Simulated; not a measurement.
Input structure:

```
Ag F
1.0
     4.90641    0.00000    0.00000
     0.00000   11.11237    0.00000
    -4.31069    0.00000    5.39722
Ag F
6 16
Direct
  0.75127 0.18505 0.47584
  0.24873 0.81495 0.52416
  0.24873 0.68505 0.02416
  0.75127 0.31495 0.97584
  0.00000 0.50000 0.50000
  0.00000 0.00000 0.00000
  0.53489 0.59158 0.33191
  0.94544 0.78275 0.73273
  0.46511 0.40842 0.66809
  0.53489 0.90842 0.83191
  0.08715 0.96632 0.33870
  0.58202 0.16772 0.78802
  0.41798 0.83228 0.21198
  0.05456 0.21725 0.26727
  0.58202 0.33228 0.28802
  0.94544 0.71725 0.23273
  0.91285 0.46632 0.16130
  0.91285 0.03368 0.66130
  0.05456 0.28275 0.76727
  0.08715 0.53368 0.83870
  0.46511 0.09158 0.16809
  0.41798 0.66772 0.71198
```

**Describe what this structure looks like.**

The stoichiometry is Ag$_{3}$F$_{8}$. The structure has P2_1/c (No. 14) symmetry and a primitive monoclinic lattice. Counting shared atoms by their share gives 6 Ag, 16 F, or 22 atoms. Within bonding distance, the neighbour counts come to Ag 4 and F 1 to 2 (mean 1.5).

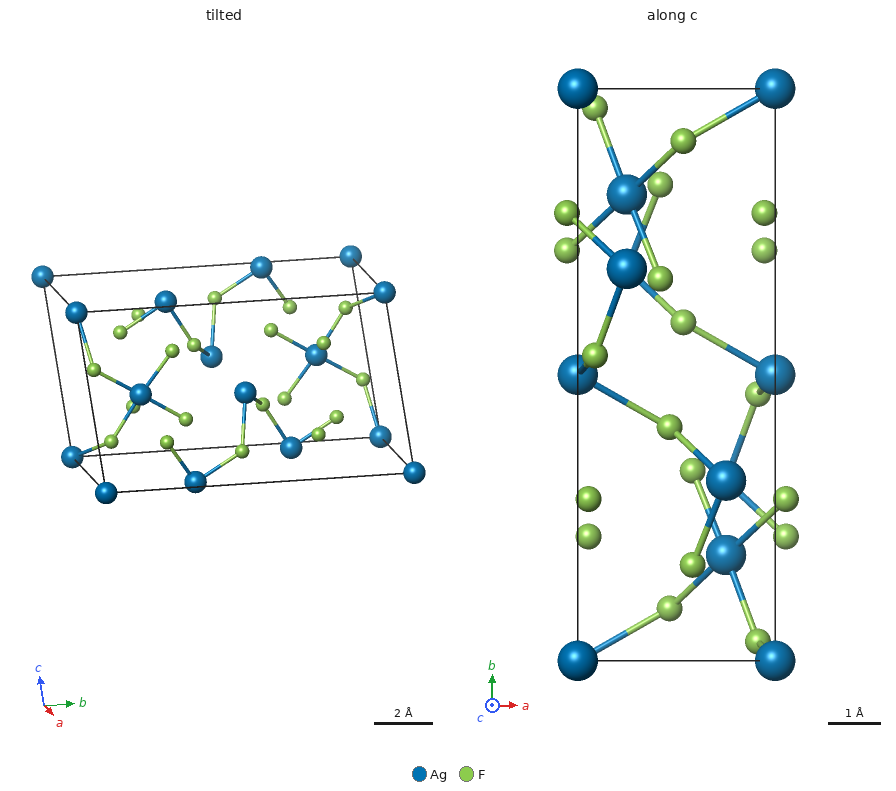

Ball-and-stick drawing of the structure, looking slightly off an axis and along the c axis. The frame is the conventional unit cell; atoms at its boundary are shown with their periodic copies.

The model was built from a structure listed in the Materials Project. Earlier steps of the study may have refined or changed the cell and positions. The program was used for an electronic-structure calculation on it.

At this level of theory the cell isn't at rest (compressed, at 5 GPa), so its distances can differ from those at equilibrium, the more so the softer the solid.

The PBE single point behind this (22 atoms in its input) needed 82 s (wall time) on 4 threads of Arm Neoverse V2, with a peak memory of 2 GiB. Launch command: `dft run input.yaml --threads 4 --pin off --max-ram 10240MiB --backend cpu --events-out ev --progress --plain --runs-dir out`. The host was shared, so the time is rough. The program was a development build.
